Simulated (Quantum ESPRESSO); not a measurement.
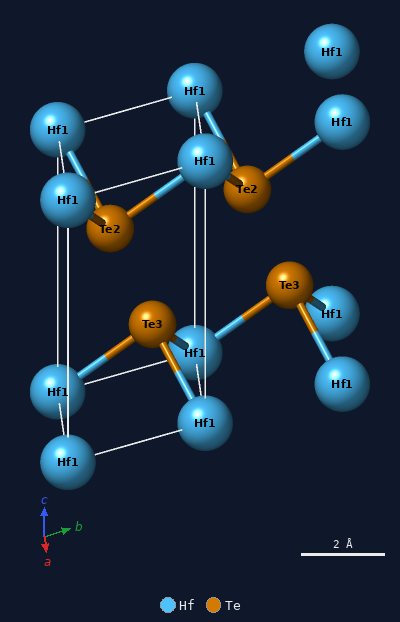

**Figure 1.** The structure (ball-and-stick view of the cell of the calculation, repeated 1 × 2 × 1, seen at an oblique angle; atoms are numbered from 1 in the order of the input). Near neighbours in the crystal (not all of them lie inside the picture): Hf has 6 Te at 2.89 Å; Te has 3 Hf at 2.89 Å.

**HfTe$_{2}$: band-structure run (part 1 of 2)**

System: HfTe$_{2}$ (3 atoms in the cell).
Method: Kohn-Sham DFT of a periodic cell, PBEsol, PseudoDojo 0.4.1 SR PBEsol standard, no spin polarisation (Quantum ESPRESSO 7.5).

The structure derives from a Materials Project entry.

### Output
```
This program is part of the open-source Quantum ESPRESSO suite
     for quantum simulation of materials; please cite
         "P. Giannozzi et al., J. Phys.:Condens. Matter 21 395502 (2009);
         "P. Giannozzi et al., J. Phys.:Condens. Matter 29 465901 (2017);
         "P. Giannozzi et al., J. Chem. Phys. 152 154105 (2020);
          URL
     in publications or presentations arising from this work. More details at

     Message from routine setup:
     using ibrav=0 with symmetry is DISCOURAGED, use correct ibrav instead

     G-vector sticks info
     --------------------
     sticks:   dense  smooth     PW     G-vecs:    dense   smooth      PW
     Sum        1261    1261    361                63375    63375    9629

     Using Slab Decomposition

     bravais-lattice index     =            0
     lattice parameter (alat)  =       7.5445  a.u.
     unit-cell volume          =     655.0834 (a.u.)^3
     number of atoms/cell      =            3
     number of atomic types    =            2
     number of electrons       =        44.00
     number of Kohn-Sham states=           31
     kinetic-energy cutoff     =      80.0000  Ry
     charge density cutoff     =     320.0000  Ry
     scf convergence threshold =      6.0E-10
     mixing beta               =       0.5000
     number of iterations used =            8  plain     mixing
     Exchange-correlation= PBESOL
                           (   1   4  10   8   0   0   0)

     celldm(1)=   7.544543  celldm(2)=   0.000000  celldm(3)=   0.000000
     celldm(4)=   0.000000  celldm(5)=   0.000000  celldm(6)=   0.000000

     crystal axes: (cart. coord. in units of alat)
               a(1) = (   1.000000   0.000000   0.000000 )
               a(2) = (  -0.500000   0.866025   0.000000 )
               a(3) = (   0.000000   0.000000   1.761437 )

     reciprocal axes: (cart. coord. in units 2 pi/alat)
               b(1) = (  1.000000  0.577350 -0.000000 )
               b(2) = (  0.000000  1.154701  0.000000 )
               b(3) = (  0.000000 -0.000000  0.567718 )

     PseudoPot. # 1 for Hf read from file:
     Hf.upf
     Pseudo is Norm-conserving + core correction, Zval = 12.0
     Generated using ONCVPSP code by D. R. Hamann
     Using radial grid of 1656 points,  8 beta functions with:
                l(1) =   0
                l(2) =   0
                l(3) =   1
                l(4) =   1
                l(5) =   2
                l(6) =   2
                l(7) =   3
                l(8) =   3

     PseudoPot. # 2 for Te read from file:
     Te.upf
     Pseudo is Norm-conserving + core correction, Zval = 16.0
     Generated using ONCVPSP code by D. R. Hamann
     Using radial grid of 1294 points,  6 beta functions with:
                l(1) =   0
                l(2) =   0
                l(3) =   1
                l(4) =   1
                l(5) =   2
                l(6) =   2

     atomic species   valence    mass     pseudopotential
     Hf               12.00   178.49000     Hf( 1.00)
     Te               16.00   127.60000     Te( 1.00)

     12 Sym. Ops., with inversion, found

   Cartesian axes

     site n.     atom                  positions (alat units)
         1        Hf     tau(   1) = (   0.0000000   0.0000000   0.0000000  )
         2        Te     tau(   2) = (   0.5000000   0.2886751   1.3258327  )
         3        Te     tau(   3) = (  -0.0000000   0.5773503   0.4356046  )

     number of k points=    35  Fermi-Dirac smearing, width (Ry)=  0.0037
                       cart. coord. in units 2pi/alat
        k(    1) = (   0.0000000   0.0000000   0.0000000), wk =   0.0078125
        k(    2) = (   0.0000000   0.0000000   0.1419295), wk =   0.0156250
        k(    3) = (   0.0000000   0.0000000  -0.2838591), wk =   0.0078125
        k(    4) = (   0.0000000   0.1443376   0.0000000), wk =   0.0468750
        k(    5) = (   0.0000000   0.1443376   0.1419295), wk =   0.0468750
        k(    6) = (   0.0000000   0.1443376  -0.2838591), wk =   0.0468750
        k(    7) = (   0.0000000   0.2886751   0.0000000), wk =   0.0468750
        k(    8) = (   0.0000000   0.2886751   0.1419295), wk =   0.0468750
        k(    9) = (   0.0000000   0.2886751  -0.2838591), wk =   0.0468750
        k(   10) = (   0.0000000   0.4330127   0.0000000), wk =   0.0468750
        k(   11) = (   0.0000000   0.4330127   0.1419295), wk =   0.0468750
        k(   12) = (   0.0000000   0.4330127  -0.2838591), wk =   0.0468750
        k(   13) = (   0.0000000  -0.5773503   0.0000000), wk =   0.0234375
        k(   14) = (   0.0000000  -0.5773503   0.1419295), wk =   0.0468750
        k(   15) = (   0.0000000  -0.5773503  -0.2838591), wk =   0.0234375
        k(   16) = (   0.1250000   0.2165064   0.0000000), wk =   0.0468750
        k(   17) = (   0.1250000   0.2165064   0.1419295), wk =   0.0937500
        k(   18) = (   0.1250000   0.2165064  -0.2838591), wk =   0.0468750
        k(   19) = (   0.1250000   0.3608439   0.0000000), wk =   0.0937500
        k(   20) = (   0.1250000   0.3608439   0.1419295), wk =   0.0937500
        k(   21) = (   0.1250000   0.3608439  -0.2838591), wk =   0.0937500
        k(   22) = (   0.1250000   0.5051815   0.0000000), wk =   0.0937500
        k(   23) = (   0.1250000   0.5051815   0.1419295), wk =   0.0937500
        k(   24) = (   0.1250000   0.5051815  -0.2838591), wk =   0.0937500
        k(   25) = (   0.2500000   0.4330127   0.0000000), wk =   0.0468750
        k(   26) = (   0.2500000   0.4330127   0.1419295), wk =   0.0937500
        k(   27) = (   0.2500000   0.4330127  -0.2838591), wk =   0.0468750
        k(   28) = (   0.2500000   0.5773503   0.0000000), wk =   0.0468750
        k(   29) = (   0.2500000   0.5773503   0.1419295), wk =   0.0937500
        k(   30) = (   0.2500000   0.5773503  -0.2838591), wk =   0.0468750
        k(   31) = (   0.0000000   0.1443376  -0.1419295), wk =   0.0468750
        k(   32) = (   0.0000000   0.2886751  -0.1419295), wk =   0.0468750
        k(   33) = (   0.0000000   0.4330127  -0.1419295), wk =   0.0468750
        k(   34) = (  -0.1250000   0.3608439  -0.1419295), wk =   0.0937500
        k(   35) = (  -0.1250000   0.5051815  -0.1419295), wk =   0.0937500

     Dense  grid:    63375 G-vectors     FFT dimensions: (  45,  45,  75)

     Initial potential from superposition of free atoms

     starting charge      43.9979, renormalised to      44.0000
     Starting wfcs are   28 randomized atomic wfcs +    3 random wfcs

     Self-consistent Calculation

     iteration #  1     ecut=    80.00 Ry     beta= 0.50
     Davidson diagonalization with overlap
     ethr =  1.00E-02,  avg # of iterations =  5.4

     Threshold (ethr) on eigenvalues was too large:
     Diagonalizing with lowered threshold

     Davidson diagonalization with overlap
     ethr =  1.65E-04,  avg # of iterations =  4.4

     total energy              =    -531.64049330 Ry
     estimated scf accuracy    <       0.07332645 Ry

     iteration #  2     ecut=    80.00 Ry     beta= 0.50
     Davidson diagonalization with overlap
     ethr =  1.67E-04,  avg # of iterations =  2.0

     total energy              =    -531.64289510 Ry
     estimated scf accuracy    <       0.04376524 Ry

     iteration #  3     ecut=    80.00 Ry     beta= 0.50
     Davidson diagonalization with overlap
     ethr =  9.95E-05,  avg # of iterations =  2.3

     total energy              =    -531.65241076 Ry
     estimated scf accuracy    <       0.02167301 Ry

     iteration #  4     ecut=    80.00 Ry     beta= 0.50
     Davidson diagonalization with overlap
     ethr =  4.93E-05,  avg # of iterations =  1.5

     total energy              =    -531.65512881 Ry
     estimated scf accuracy    <       0.00057572 Ry

     iteration #  5     ecut=    80.00 Ry     beta= 0.50
     Davidson diagonalization with overlap
     ethr =  1.31E-06,  avg # of iterations =  5.8

     total energy              =    -531.65517925 Ry
     estimated scf accuracy    <       0.00003186 Ry

     iteration #  6     ecut=    80.00 Ry     beta= 0.50
     Davidson diagonalization with overlap
     ethr =  7.24E-08,  avg # of iterations =  2.0

     total energy              =    -531.65518576 Ry
     estimated scf accuracy    <       0.00000448 Ry

     iteration #  7     ecut=    80.00 Ry     beta= 0.50
     Davidson diagonalization with overlap
     ethr =  1.02E-08,  avg # of iterations =  2.0

     total energy              =    -531.65518639 Ry
     estimated scf accuracy    <       0.00000006 Ry

     iteration #  8     ecut=    80.00 Ry     beta= 0.50
     Davidson diagonalization with overlap
     ethr =  1.34E-10,  avg # of iterations =  4.0

     total energy              =    -531.65518642 Ry
     estimated scf accuracy    <       0.00000002 Ry

     iteration #  9     ecut=    80.00 Ry     beta= 0.50
     Davidson diagonalization with overlap
     ethr =  5.28E-11,  avg # of iterations =  2.0

     End of self-consistent calculation

          k = 0.0000 0.0000 0.0000 (  7933 PWs)   bands (ev):

   -53.9674 -27.3515 -27.3515 -27.3482 -27.3482 -27.3291 -27.3291 -27.3281
   -27.3281 -27.3177 -27.3167 -22.5364 -22.5276 -22.5276  -3.0809  -1.8006
     4.0649   6.8265   6.8265   8.7998   9.3231   9.3231   9.8617   9.8896
     9.8896  13.0080  13.0080  13.0103  13.3336  16.2924  16.2924

          k = 0.0000 0.0000 0.1419 (  7934 PWs)   bands (ev):

   -53.9674 -27.3517 -27.3517 -27.3481 -27.3481 -27.3290 -27.3290 -27.3282
   -27.3282 -27.3176 -27.3169 -22.5364 -22.5276 -22.5276  -3.0011  -1.9437
     4.4680   6.8433   6.8433   7.7610   9.2571   9.2571   9.8826   9.8826
    10.2130  13.1650  13.1650  13.4070  13.8951  16.3090  16.3090

          k = 0.0000 0.0000-0.2839 (  7910 PWs)   bands (ev):

   -53.9674 -27.3519 -27.3519 -27.3479 -27.3479 -27.3289 -27.3289 -27.3283
   -27.3283 -27.3173 -27.3171 -22.5364 -22.5276 -22.5276  -2.8973  -2.1075
     5.0788   6.7926   6.8606   6.8606   9.1933   9.1933   9.8752   9.8752
    10.3354  13.3336  13.3336  13.5500  14.9473  16.2816  16.2817

          k = 0.0000 0.1443 0.0000 (  7939 PWs)   bands (ev):

   -53.9672 -27.3510 -27.3509 -27.3487 -27.3476 -27.3296 -27.3294 -27.3280
   -27.3278 -27.3174 -27.3164 -22.5378 -22.5333 -22.5297  -2.9250  -1.7624
     4.2634   6.4514   6.8756   7.9402   8.6866   8.8169   9.7425  10.4074
    10.4927  12.4787  12.9350  13.9080  14.3915  15.9656  16.8721

          k = 0.0000 0.1443 0.1419 (  7918 PWs)   bands (ev):

   -53.9672 -27.3513 -27.3509 -27.3485 -27.3476 -27.3295 -27.3293 -27.3281
   -27.3279 -27.3172 -27.3165 -22.5378 -22.5333 -22.5297  -2.8482  -1.8919
     4.6221   6.3821   6.8678   7.7597   8.1878   8.7061   9.8200  10.5066
    10.8481  12.4671  12.8400  14.2040  14.6086  15.8277  16.7929

          k = 0.0000 0.1443-0.2839 (  7938 PWs)   bands (ev):

   -53.9672 -27.3513 -27.3512 -27.3485 -27.3474 -27.3294 -27.3291 -27.3282
   -27.3280 -27.3170 -27.3167 -22.5378 -22.5333 -22.5297  -2.7435  -2.0487
     5.2253   6.0411   6.9034   7.4842   7.8916   8.6113   9.8476  10.4867
    11.0407  12.4241  13.0915  14.3987  15.2519  15.5913  16.9125

          k = 0.0000 0.2887 0.0000 (  7883 PWs)   bands (ev):

   -53.9667 -27.3503 -27.3496 -27.3494 -27.3463 -27.3303 -27.3297 -27.3283
   -27.3274 -27.3165 -27.3156 -22.5621 -22.5348 -22.5261  -2.5039  -1.6683
     4.7819   5.8089   6.2747   6.9408   8.0632   8.2529   9.4301  10.8909
    10.9713  12.8478  13.0999  14.2252  14.9756  15.7316  16.8999

          k = 0.0000 0.2887 0.1419 (  7900 PWs)   bands (ev):

   -53.9667 -27.3502 -27.3495 -27.3494 -27.3464 -27.3302 -27.3296 -27.3285
   -27.3275 -27.3163 -27.3157 -22.5621 -22.5348 -22.5261  -2.4461  -1.7489
     4.8658   5.8354   6.2298   6.8889   8.1557   8.2731   9.3398  11.0322
    11.4176  12.2758  12.8138  13.6002  14.5638  16.3195  17.2885

          k = 0.0000 0.2887-0.2839 (  7922 PWs)   bands (ev):

   -53.9667 -27.3501 -27.3496 -27.3496 -27.3462 -27.3302 -27.3294 -27.3285
   -27.3277 -27.3162 -27.3158 -22.5621 -22.5348 -22.5261  -2.3368  -1.8928
     5.2797   5.4697   6.5632   6.9204   7.6708   8.0898   9.4248  11.0501
    11.3899  12.2950  12.8946  13.8407  14.7471  16.0410  17.3821

          k = 0.0000 0.4330 0.0000 (  7928 PWs)   bands (ev):

   -53.9662 -27.3514 -27.3484 -27.3484 -27.3450 -27.3306 -27.3298 -27.3291
   -27.3270 -27.3155 -27.3148 -22.5862 -22.5399 -22.5188  -1.9845  -1.5767
     4.5008   5.6440   5.7999   6.8820   7.3348   7.7913   9.2020  11.2197
    11.3824  12.5699  13.4631  14.0802  14.3857  15.7503  16.5420

          k = 0.0000 0.4330 0.1419 (  7908 PWs)   bands (ev):

   -53.9662 -27.3514 -27.3484 -27.3481 -27.3452 -27.3304 -27.3297 -27.3293
   -27.3272 -27.3154 -27.3148 -22.5862 -22.5399 -22.5188  -1.9897  -1.5630
     4.3619   5.3161   6.1571   6.7973   7.8250   7.9348   9.0519  11.2389
    11.4931  12.5284  13.1186  13.1610  13.7377  16.4493  17.0952

          k = 0.0000 0.4330-0.2839 (  7918 PWs)   bands (ev):

   -53.9662 -27.3515 -27.3483 -27.3481 -27.3452 -27.3306 -27.3295 -27.3291
   -27.3274 -27.3153 -27.3149 -22.5862 -22.5399 -22.5188  -1.9082  -1.6579
     4.4106   5.1670   6.5242   6.7795   7.5333   7.9644   9.0561  11.2716
    11.4125  12.8365  12.9775  13.1680  13.6939  15.4078  17.6804

          k = 0.0000-0.5774 0.0000 (  7912 PWs)   bands (ev):

   -53.9661 -27.3520 -27.3479 -27.3479 -27.3444 -27.3302 -27.3298 -27.3298
   -27.3269 -27.3152 -27.3144 -22.5962 -22.5420 -22.5157  -1.7064  -1.5573
     3.9998   5.5582   6.4128   6.6860   6.8173   7.7425   9.1220  11.3356
    11.3437  12.3859  13.6222  13.6508  14.8855  15.9217  16.1018

          k = 0.0000-0.5774 0.1419 (  7918 PWs)   bands (ev):

   -53.9661 -27.3521 -27.3478 -27.3477 -27.3446 -27.3305 -27.3297 -27.3296
   -27.3271 -27.3150 -27.3145 -22.5962 -22.5420 -22.5157  -1.7498  -1.5045
     3.9652   5.2843   6.4067   6.7472   7.2203   7.8620   9.0644  11.3362
    11.3426  12.3590  13.3031  13.6752  14.0613  15.4469  16.6701

          k = 0.0000-0.5774-0.2839 (  7932 PWs)   bands (ev):

   -53.9661 -27.3522 -27.3477 -27.3475 -27.3448 -27.3306 -27.3296 -27.3295
   -27.3273 -27.3149 -27.3145 -22.5962 -22.5420 -22.5158  -1.7793  -1.4654
     3.9300   5.0972   6.4481   6.6887   7.6896   7.9723   8.9281  11.3412
    11.3467  12.7276  12.8655  13.0445  14.2619  14.4188  17.2927

          k = 0.1250 0.2165 0.0000 (  7903 PWs)   bands (ev):
```

Time and hardware: the PBEsol band structure behind this (3 atoms in its input) took 5.1 min on one thread of Arm Neoverse V1. The host was shared with other jobs, which can slow a run.
